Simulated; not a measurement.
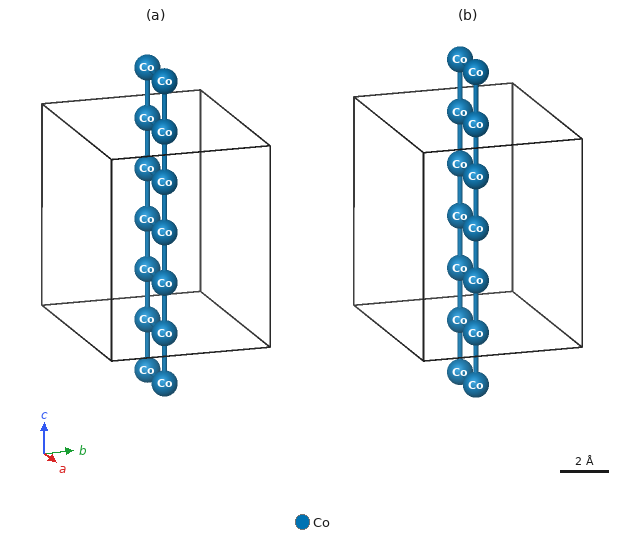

The structure of a wire of composition Co before (left) and after (right) a relaxation, at one scale.

A ball-and-stick model of the 2 repeat of the cell, with the vacuum cut short, seen slightly off an axis.

Case: ladder chain of atoms.

All numbers below come from DFT PBE, scalar-relativistic, plane waves, PAW.

Input
```yaml
crystal:
  lattice:
    - [11.3, 0.0, 0.0]
    - [0.0, 9.3, 0.0]
    - [0.0, 0.0, 4.3797386264]
  atoms:
    - { symbol: Co, position: [0.3982582841, 0.5, 0.0], spin: 1.99 }
    - { symbol: Co, position: [0.3982582841, 0.5, 0.5], spin: 1.99 }
    - { symbol: Co, position: [0.6017417159, 0.5, 0.0], spin: 1.99 }
    - { symbol: Co, position: [0.6017417159, 0.5, 0.5], spin: 1.99 }
basis:
  ecutwfc: 420
kpoints:
  mp_grid: { grid: [1, 1, 15] }
hamiltonian:
  xc: pbe
scf:
  occupations: { method: gaussian, width: 0.05 }
output:
  forces: true
  stress: true
  eigenvalues: true
  populations: true
  write_density: true
  write_potential: true
  elf: true
  volumetric_format: npy
magnetization:
  spin_polarized: true
relax:
  adjacent_minimum: "off"
  f_tol: 0.01
  max_steps: 45
  cell: { fix: [a, b, alpha, beta, gamma], stress_tol: 0.03 }
```

Run as
```bash
dft run input.yaml --threads 2 --pin off --max-ram 5120MiB --backend cpu --events-out ev --progress --plain --runs-dir out
```

Summarise the run.

The largest moves relative to the structure's centre, 0.091 Å, are those of Co1, Co2, Co3 and Co4. Along the periodic axis the drawn cell goes c 8.759 → 9.060 Å (+3.4 %). Some distances before and after: Co1–Co3 2.299 → 2.117 Å, Co1–Co2 2.190 → 2.265 Å. Over 3 accepted moves (5 points after the start) the energy falls by 0.256 eV per cell of the calculation. The largest force component goes from 1 to 0.0013 eV/Å. The line search rejected the trial step at point 3 of the run, counted from 0. At 1 point the geometry stayed and the basis and grid were re-selected for the new cell (energy shift of 2.5 meV per cell of the calculation at most each time).

Limits of the set-up: the k-point mesh may be coarse for a cell with partly filled bands.

Timing: the PBE cell relaxation behind this (4 atoms in its input) took 1.9 min of wall time on 2 threads of Arm Neoverse V1. The host was shared, and the program was a development build.
